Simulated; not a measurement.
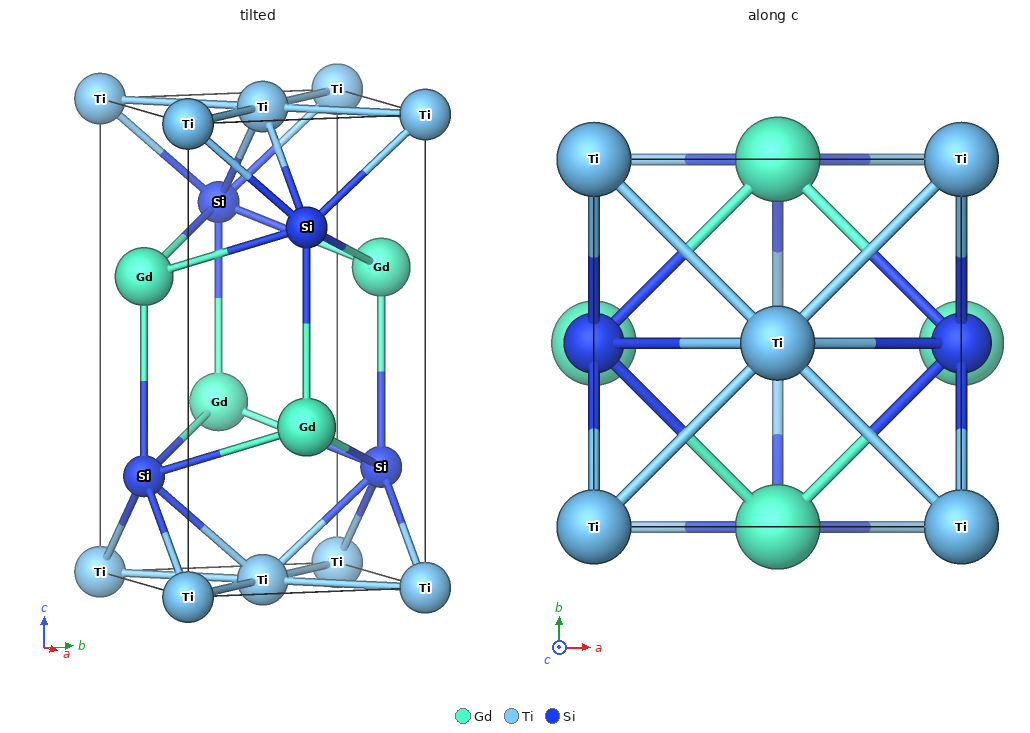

A ball-and-stick rendering, viewed slightly off an axis and along the c axis. The conventional unit cell is drawn as a box.

GdTiSi, PbFCl type, space group P4/nmm (No. 129), a = 4.061 Å, b = 4.061 Å, c = 7.641 Å, α = 90.00°, β = 90.00°, γ = 90.00°. Provenance: a structure as deposited in the Crystallography Open Database. Earlier steps of the study may have refined or changed the cell and positions. The program was used for an electronic-structure calculation on it.

This one geometry was computed with an electronic-structure code (DFT, plane waves, PAW) at four levels of theory: PBE+U with spin-orbit coupling (U_eff = 6.00 eV on Gd f), PBE+U (U_eff = 3.00 eV on Gd f), HSE06 and PBE+U (U_eff = 5.00 eV on Gd f).

> How does the band gap change with the level of theory?

All levels give a metal.

> Collect the results in a table.

| level | cutoff (eV) | k-mesh of the run's cell | gap (eV) | pressure (GPa) | absolute moment (μB/atom) |
| --- | --- | --- | --- | --- | --- |
| PBE+U with spin-orbit coupling (U_eff = 6.00 eV on Gd f) | 420 | 6×6×4 | metal | -0.1 | 2.68 |
| PBE+U (U_eff = 3.00 eV on Gd f) | 420 | 6×6×4 | metal | -0.2 | 2.70 |
| HSE06 | 420 | 6×6×4 | metal | 0.2 | 2.94 |
| PBE+U (U_eff = 5.00 eV on Gd f) | 420 | 6×6×4 | metal | -0.1 | 2.70 |

Gaps are taken on the k-mesh or band path of each run.

Wall times with 6 atoms in the input: PBE+U single point (2 runs), 9.6 to 10 s each; PBE+U single point with spin-orbit coupling, 71 s; HSE06 single point, 7.8 min. They ran on 4 threads of Arm Neoverse V1. The times give a sense of scale, and aren't a controlled comparison. The hosts were shared, and the program was a development build.
